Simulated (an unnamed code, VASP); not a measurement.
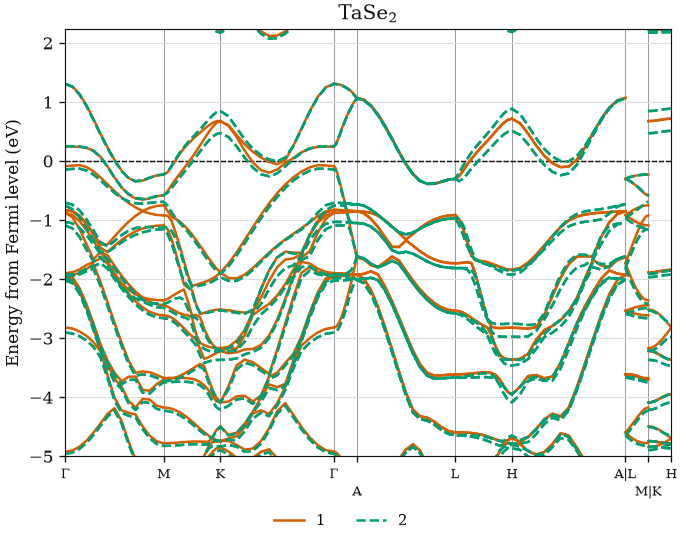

Band structures of TaSe$_{2}$, space group P6_3/mmc (No. 194), 6 atoms in the cell (a = 3.430 Å, c = 12.710 Å (hexagonal axes)), by two methods on the same cell. Each is counted from its own Fermi level.

Question: Which curve is which? The methods: PBE (VASP), PBE+SOC (unnamed code).

Answer: 1 is PBE (VASP); 2 is PBE+SOC (unnamed code). PBE (VASP) gives a metal and PBE+SOC (unnamed code) gives a metal. Spin-orbit coupling splits levels that are degenerate without it.

Settings. PBE (VASP): VASP PAW PBE potentials, release 64 (Ta_pv, Se), no spin polarisation, no spin-orbit coupling, 7×7×2 k mesh, 520 eV cutoff, Fermi-Dirac smearing of 0.05 eV (VASP 6.6.1). PBE+SOC (unnamed code): unnamed-code PAW, spin-orbit coupling, no magnetisation, 7×7×2 k mesh, 420 eV cutoff, Fermi-Dirac smearing of 0.05 eV (unnamed code).

The two runs differ in program as well.

Time and hardware:

- unnamed code: 231 s of wall time on 2 threads of an Arm Neoverse V1, started by `dft run input.yaml --threads 2 --pin off --max-ram 5632MiB --backend cpu --events-out ev --progress --plain --runs-dir out`.

Timed once on a host shared with other jobs, which can slow it. A time includes anything else that the run computed. The unnamed code was a development build.
